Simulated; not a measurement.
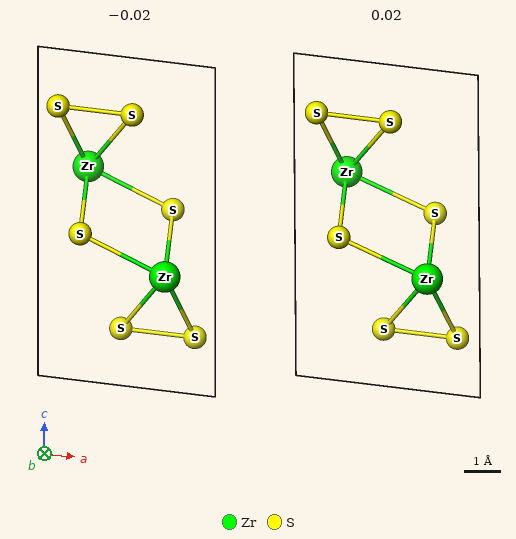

Solid ZrS3 (set up in P2_1/m), under biaxial strain in the a–b plane (c and atoms relaxed), with energies (extrapolated to zero smearing) counted from the relaxed crystal, which is the row at zero. The picture shows the first and the last member. Style: ball-and-stick. Shown: the cell of the calculation, along the b axis.

Computed with an electronic-structure code: DFT PBEsol, scalar-relativistic, plane waves, PAW. Set-up: plane-wave cutoff 420 eV; k-point mesh 6 × 8 × 4; occupations gaussian; smearing width 0.02 eV; no spin polarisation; force threshold 0.008 eV/Å.

```
strain  energy (meV/atom)  a (Å)  b (Å)  c (Å)  band gap (eV)
 −0.02               7.72  4.979  3.530  9.183           0.62
 −0.01               1.88  5.029  3.566  9.136           0.78
   0.0               0.00  5.080  3.602  9.090           0.92
  0.01                  ?      ?      ?      ?              ?
  0.02               6.98  5.182  3.674  8.995           1.15
```

One row is withheld. What does the calculation give there?

A parabola through three neighbouring rows (−0.01, 0.0, 0.02) gives, with Lagrange weights, (−0.3333)(1.88) + (1.0000)(0.00) + (0.3333)(6.98) = 1.70 meV/atom. The calculation gives 1.79 meV/atom (a = 5.131 Å, b = 3.638 Å, c = 9.044 Å). The estimate is 0.09 meV/atom too low. For the gap a parabola through the rows −0.01, 0.0, 0.02 gives 1.04 eV, and the calculation 1.06 eV (semilocal gaps, lower than measured ones as a rule). From the first member to the last: S–Zr 2.651 → 2.728 Å, S–Zr 2.583 → 2.609 Å, S–S 2.083 → 2.076 Å.

The whole series:

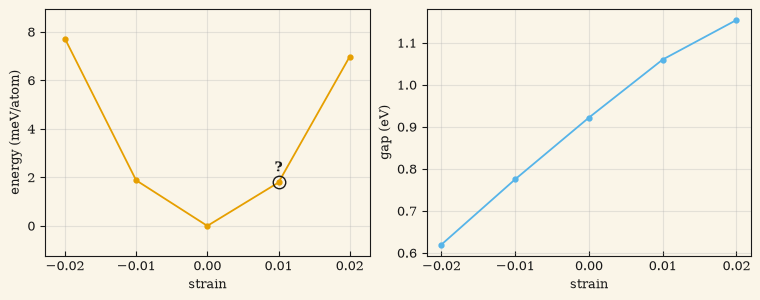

Whether another phase lies lower wasn't checked.

Limits of the set-up: without a dispersion correction the spacing of layers or molecules that only dispersion holds together is unreliable.

Wall time of the runs with 8 atoms in the input, where recorded: PBEsol single point, 12 s on 2 threads of Arm Neoverse V2; PBEsol cell relaxation (4 runs), 30 to 41 s each on 2 threads of Intel Xeon 6975P-C (Granite Rapids). Launch command: `dft run input.yaml --threads 2 --pin off --max-ram 5120MiB --backend cpu --events-out ev --progress --plain --runs-dir out`. Each time covers all that its run computed. The hosts were shared, so the times are rough. The program was a development build.
